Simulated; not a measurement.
**Band-structure calculation, with input and output: LaInO₃ (part 2 of 2)**

The same run, continued: LaInO₃ (Pnma, 20 atoms in the cell); DFT r2SCAN, scalar-relativistic, plane waves, PAW, no spin polarisation; cutoff 500 eV, 4×4×4 k-mesh, Gaussian smearing of 0.02 eV. The structure derives from an entry of the Crystallography Open Database.

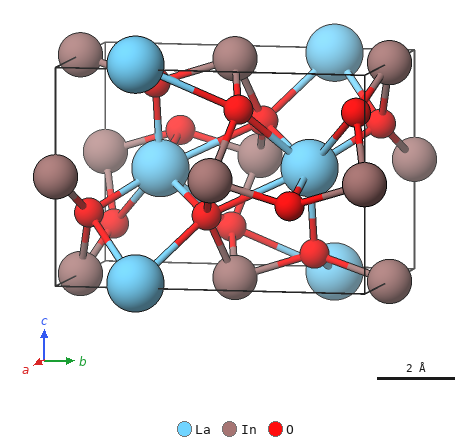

*The structure (ball-and-stick view of the cell of the calculation, seen slightly off an axis). An atom can appear more than once, as a periodic image.*

### What the program printed, continued
```
  k-point 2: bands = ["-21.1482", "-21.1482", "-21.1139", "-21.1139", "-8.5229", "-8.5229", "-8.2343", "-8.2343", "-8.1596", "-8.1596", "-7.9017", "-7.9017", "-7.7830", "-7.7830", "-7.6300", "-7.6300", "-4.5368", "-4.5368", "-4.3680", "-4.3680", "-4.2736", "-4.2736", "-3.8854", "-3.8854", "-3.8424", "-3.8424", "-3.6568", "-3.6568", "-2.8960", "-2.8960", "-2.8230", "-2.8230", "-2.7706", "-2.7706", "-2.7515", "-2.7515", "-2.7468", "-2.7468", "-2.7271", "-2.7271", "-2.7196", "-2.7196", "-2.4391", "-2.4391", "-2.3240", "-2.3240", "-1.9499", "-1.9499", "4.2372", "4.2372", "5.1625", "5.1625", "6.4193", "6.4193", "6.8351", "6.8351", "7.1636", "7.1636", "7.4223", "7.4223", "7.5269", "7.5269", "7.8817", "7.8817", "8.0493", "8.0493", "8.4797", "8.4797", "8.5625", "8.5625", "8.5698", "8.5698", "8.8267", "8.8267", "8.8564", "8.8564", "9.0274", "9.0274", "9.2433", "9.2433", "9.2768", "9.2768", "9.3411", "9.3411", "14.7240", "14.7240", "15.0509", "15.0509", "15.1240", "15.1240", "15.1416", "15.1416", "15.1611", "15.1611", "15.2156", "15.2156", "15.2236", "15.2236", "15.2439", "15.2439", "15.2690", "15.2690", "15.3185", "15.3185", "15.3268", "15.3268", "15.4538", "15.4538", "15.4665", "15.4665", "15.5320", "15.5320", "15.6502", "15.6502", "16.0757", "16.0757", "16.3418", "16.3418", "16.4588", "16.4588", "16.4989", "16.4989", "16.7574", "16.7574", "17.4302", "17.4302", "17.4737", "17.4737", "18.2183", "18.2183", "18.5008", "18.5008", "18.8198", "18.8198"]
  k-point 26: bands = ["-21.1305", "-21.1305", "-21.1305", "-21.1305", "-8.5878", "-8.5878", "-8.5878", "-8.5878", "-7.8834", "-7.8834", "-7.8834", "-7.8834", "-7.6290", "-7.6290", "-7.6290", "-7.6290", "-4.4268", "-4.4268", "-4.4268", "-4.4268", "-4.1859", "-4.1859", "-4.1859", "-4.1859", "-3.6218", "-3.6218", "-3.6218", "-3.6218", "-2.8006", "-2.8006", "-2.8006", "-2.8006", "-2.7672", "-2.7672", "-2.7672", "-2.7672", "-2.7564", "-2.7564", "-2.7564", "-2.7564", "-2.7044", "-2.7044", "-2.7044", "-2.7044", "-2.1259", "-2.1259", "-2.1259", "-2.1259", "5.1581", "5.1581", "5.1581", "5.1581", "6.4035", "6.4035", "6.4035", "6.4035", "7.2452", "7.2452", "7.2452", "7.2452", "7.4610", "7.4610", "7.4610", "7.4610", "8.1112", "8.1112", "8.1112", "8.1112", "8.4370", "8.4370", "8.4370", "8.4370", "8.7105", "8.7105", "8.7105", "8.7105", "9.1406", "9.1406", "9.1406", "9.1406", "9.4060", "9.4060", "9.4060", "9.4060", "15.0881", "15.0881", "15.0881", "15.0881", "15.1491", "15.1491", "15.1491", "15.1491", "15.2265", "15.2265", "15.2265", "15.2265", "15.2887", "15.2887", "15.2887", "15.2887", "15.3361", "15.3361", "15.3361", "15.3361", "15.4013", "15.4013", "15.4013", "15.4013", "15.4616", "15.4616", "15.4616", "15.4616", "16.1794", "16.1794", "16.1794", "16.1794", "16.5186", "16.5186", "16.5186", "16.5186", "16.7564", "16.7564", "16.7564", "16.7564", "17.4852", "17.4852", "17.4852", "17.4852", "18.2648", "18.2648", "18.2648", "18.2648", "18.9305", "18.9305"]
--- Löwdin populations: 20 sites ---
  site symbol       q [e]
     0     La      9.8477
     1     La      9.8477
     2     La      9.8477
     3     La      9.8477
     4     In     11.8536
     5     In     11.8536
     6     In     11.8536
     7     In     11.8536
     8      O      6.7073
     9      O      6.7073
    10      O      6.7073
    11      O      6.7073
    12      O      6.7288
    13      O      6.7288
    14      O      6.7288
    15      O      6.7288
    16      O      6.7288
    17      O      6.7288
    18      O      6.7288
    19      O      6.7288
  spilling = 0.003187 (of n_electrons = 168.000000)
```

### File populations.tsv
```
# site	symbol	l	j	q
# orbitals = lowdin
# n_electrons = 168.000000
# spilling = 0.003187
# projection_atom_La: [Kr 4d10] 4f0 5s2 5p6 5d1 6s2
0	La	0_5S	-	1.882443
0	La	0_6S	-	0.288026
0	La	1_5P	-	5.930102
0	La	2_5D	-	1.483905
0	La	3_4F	-	0.263272
1	La	0_5S	-	1.882443
1	La	0_6S	-	0.288026
1	La	1_5P	-	5.930102
1	La	2_5D	-	1.483905
1	La	3_4F	-	0.263272
2	La	0_5S	-	1.882443
2	La	0_6S	-	0.288026
2	La	1_5P	-	5.930102
2	La	2_5D	-	1.483905
2	La	3_4F	-	0.263272
3	La	0_5S	-	1.882443
3	La	0_6S	-	0.288026
3	La	1_5P	-	5.930102
3	La	2_5D	-	1.483905
3	La	3_4F	-	0.263272
4	In	0_5S	-	0.631187
4	In	1_5P	-	1.236469
4	In	2_4D	-	9.985935
5	In	0_5S	-	0.631187
5	In	1_5P	-	1.236469
5	In	2_4D	-	9.985935
6	In	0_5S	-	0.631187
6	In	1_5P	-	1.236469
6	In	2_4D	-	9.985935
7	In	0_5S	-	0.631187
7	In	1_5P	-	1.236469
7	In	2_4D	-	9.985935
8	O	0_2S	-	1.708943
8	O	1_2P	-	4.998344
9	O	0_2S	-	1.708943
9	O	1_2P	-	4.998344
10	O	0_2S	-	1.708943
10	O	1_2P	-	4.998344
11	O	0_2S	-	1.708943
11	O	1_2P	-	4.998344
12	O	0_2S	-	1.714944
12	O	1_2P	-	5.013811
13	O	0_2S	-	1.714944
13	O	1_2P	-	5.013811
14	O	0_2S	-	1.714944
14	O	1_2P	-	5.013811
15	O	0_2S	-	1.714944
15	O	1_2P	-	5.013811
16	O	0_2S	-	1.714944
16	O	1_2P	-	5.013811
17	O	0_2S	-	1.714944
17	O	1_2P	-	5.013811
18	O	0_2S	-	1.714944
18	O	1_2P	-	5.013811
19	O	0_2S	-	1.714944
19	O	1_2P	-	5.013811
```

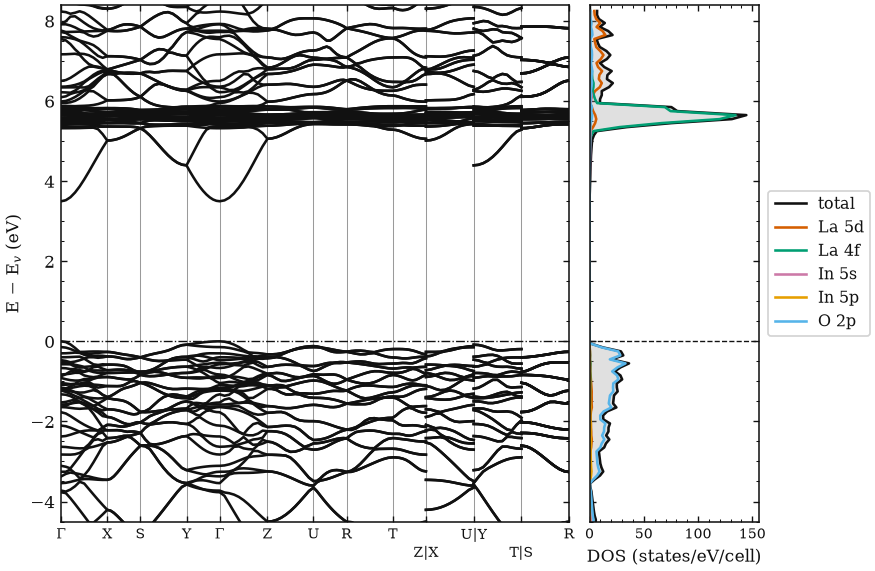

*Band structure along Γ–X–S–Y–Γ–Z–U–R–T–Z|X–U|Y–T|S–R and density of states (projected on Löwdin-orthogonalised atomic shells), with energies from the valence-band top.*

There is a gap of 3.50 eV on this path, direct, at Γ.

The run was set up as follows.

### The input
```yaml
crystal:
  lattice:
    - [5.9495156389, 0.0, 0.0]
    - [0.0, 8.2493160667, 0.0]
    - [0.0, 0.0, 5.7351085602]
  atoms:
    - { symbol: La, position: [0.9466944376, 0.25, 0.015394466] }
    - { symbol: La, position: [0.5533055624, 0.75, 0.515394466] }
    - { symbol: La, position: [0.4466944376, 0.25, 0.484605534] }
    - { symbol: La, position: [0.0533055624, 0.75, 0.984605534] }
    - { symbol: In, position: [0.0, 0.0, 0.5] }
    - { symbol: In, position: [0.5, 0.0, 0.0] }
    - { symbol: In, position: [0.5, 0.5, 0.0] }
    - { symbol: In, position: [0.0, 0.5, 0.5] }
    - { symbol: O, position: [0.0448464193, 0.25, 0.6129301616] }
    - { symbol: O, position: [0.4551535807, 0.75, 0.1129301616] }
    - { symbol: O, position: [0.5448464193, 0.25, 0.8870698384] }
    - { symbol: O, position: [0.9551535807, 0.75, 0.3870698384] }
    - { symbol: O, position: [0.1983031026, 0.0596992101, 0.1960081196] }
    - { symbol: O, position: [0.3016968974, 0.9403007899, 0.6960081196] }
    - { symbol: O, position: [0.6983031026, 0.4403007899, 0.3039918804] }
    - { symbol: O, position: [0.8016968974, 0.5596992101, 0.8039918804] }
    - { symbol: O, position: [0.8016968974, 0.9403007899, 0.8039918804] }
    - { symbol: O, position: [0.6983031026, 0.0596992101, 0.3039918804] }
    - { symbol: O, position: [0.3016968974, 0.5596992101, 0.6960081196] }
    - { symbol: O, position: [0.1983031026, 0.4403007899, 0.1960081196] }
basis:
  ecutwfc: 500
kpoints:
  mp_grid: { grid: [4, 4, 4] }
  band_path:
    path:
      - [[0.0, 0.0, 0.0], [0.5, 0.0, 0.0], [0.5, 0.5, 0.0], [0.0, 0.5, 0.0], [0.0, 0.0, 0.0], [0.0, 0.0, 0.5], [0.5, 0.0, 0.5], [0.5, 0.5, 0.5], [0.0, 0.5, 0.5], [0.0, 0.0, 0.5]]
      - [[0.5, 0.0, 0.0], [0.5, 0.0, 0.5]]
      - [[0.0, 0.5, 0.0], [0.0, 0.5, 0.5]]
      - [[0.5, 0.5, 0.0], [0.5, 0.5, 0.5]]
    npoints: 10
hamiltonian:
  xc: r2scan
scf:
  occupations: { method: gaussian, width: 0.02 }
  n_extra_bands: 50
output:
  forces: true
  stress: true
  eigenvalues: true
  populations: true
  dos: { projected: true, de: 0.02, nscf_kmesh: { grid: [6, 6, 6] } }
  bader: false
```

Launch command:
```bash
dft run input.yaml --threads 8 --pin off --max-ram 22528MiB --backend cpu --events-out ev --progress --plain --runs-dir out
```

### Key numbers

```csv
quantity,value
outcome,converged
space group (tolerance 0.01 Å),Pnma (62)
electrons treated,168
free energy,−54353.7411 eV
Fermi energy,11.416 eV
gap on the k-point mesh,3.50 eV
gap on the band path,3.50 eV
pressure,0.03 GPa
largest force (length of the vector),0.002 eV/Å
hardware,"8 threads of Arm Neoverse V1, 24 GiB of memory available, shared host"
wall time,2 min (CPU time 16 min)
peak memory,4.6 GiB
```
